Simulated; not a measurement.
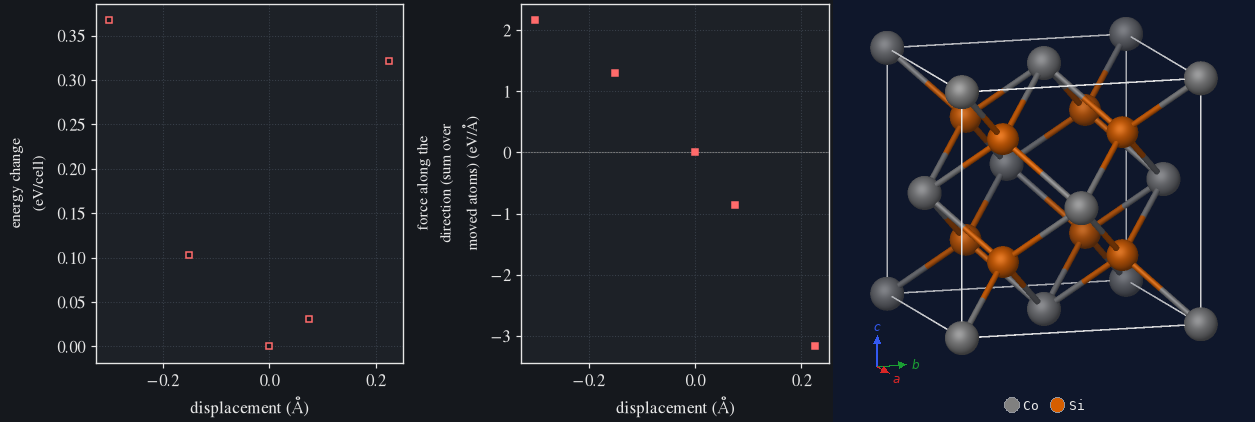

How it was computed, with an electronic-structure code: one atom of a crystal moved along a line, all else fixed, by plane-wave density functional theory with PAW datasets, free energies less that of the undisturbed cell; scalar-relativistic. Level: PBEsol, no spin polarisation.

wave cutoff 420 eV; k mesh 10×10×10; occupations Gaussian; smearing width 0.15 eV; k shift (0, 0, 0) (mesh steps); start relaxed; moved atom 5; direction (−0.5774, 0.5774, 0.5774) (Cartesian unit vector).

Starting cell:
```
CELL_PARAMETERS angstrom
5.31251 0.00000 0.00000
0.00000 -5.31251 0.00000
0.00000 0.00000 -5.31251
ATOMIC_POSITIONS crystal
Co 0.00000 0.00000 0.00000
Co 0.50000 0.50000 0.00000
Co 0.50000 0.00000 0.50000
Co 0.00000 0.50000 0.50000
Si 0.25000 0.25000 0.25000
Si 0.75000 0.75000 0.25000
Si 0.75000 0.25000 0.75000
Si 0.25000 0.75000 0.75000
Si 0.75000 0.75000 0.75000
Si 0.25000 0.25000 0.75000
Si 0.25000 0.75000 0.25000
Si 0.75000 0.25000 0.25000
```

Caption: Energy change and force along the direction (sum over moved atoms) against displacement for CoSi₂, space group Fm-3m (No. 225). The cell is drawn beside the plot.

The energy rises on both sides of the starting structure, which is therefore the lowest of these points. The energy change is 0.3673 eV/cell at displacement −0.300 Å and 0.3217 eV/cell at 0.225 Å; the lowest computed point is at displacement 0.000 Å (0.0000 eV/cell). The force along the direction (sum over moved atoms) falls from 2.16 eV/Å at displacement −0.300 Å to −3.17 eV/Å at 0.225 Å, and changes sign near 0.00 Å.

Caveats: no spin polarisation, a magnetic state may lie lower.

Timing: 5 of the runs behind this (PBEsol single point; inputs of 12 atoms) needed 22 to 70 s of wall time each (median 52 s), on one thread of Intel Xeon 6975P-C (Granite Rapids). Launch command: `dft run input.yaml --threads 1 --pin off --max-ram 2560MiB --backend cpu --events-out ev --progress --plain --runs-dir out`. The hosts were shared, so the times are rough. The program was a development build.
